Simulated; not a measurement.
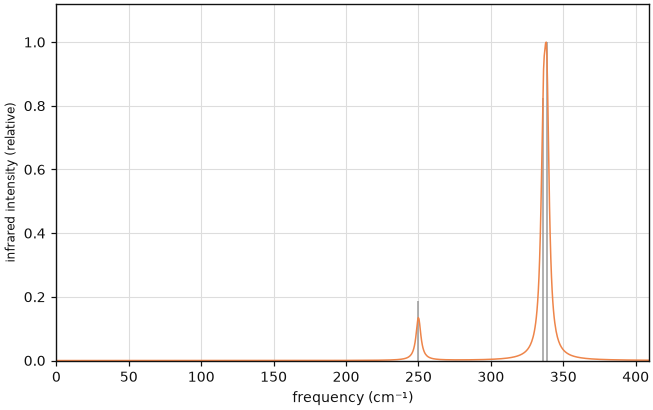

The figure shows the infrared spectrum of the zone-centre phonons. Lines are broadened by Lorentzians of 4 cm⁻¹ full width; the spectrum is scaled to its strongest line. These are zero-field (TO) frequencies; inactive modes don't show.

Calculation: infrared-active and silent optical phonons at the zone centre of an insulator with atoms at rest in the given cell, intensity summed over the level, zero macroscopic field, imaginary frequencies are negative; PAW. Level: PBE, no spin polarisation.

Q: For which of these solids was it computed?
A. GeF₂, P2_12_12_1 (No. 19), 18.9 Å³/atom
B. Mo₃WSe₈, P-6m2 (No. 187), 25.9 Å³/atom
C. Ga₄AsP₃, P-43m (No. 215), 21.5 Å³/atom

A: C, Ga₄AsP₃: strongest line at 338.6, highest clear line at 338.6 cm⁻¹. The others give: GeF₂, strongest line at 379.6, highest clear line at 500.1 cm⁻¹; Mo₃WSe₈, strongest line at 277.1, highest clear line at 277.1 cm⁻¹.

For Ga₄AsP₃, limits of the calculation: response not fully shown to be converged on the k mesh.

Cost: 3 timed runs behind this (PBE phonon) took 4.7 to 33 min of wall time each, on 1 to 4 threads of Arm Neoverse V1 or Intel Xeon 6975P-C (Granite Rapids). The hosts were shared, so the times are rough. The program was a development build.
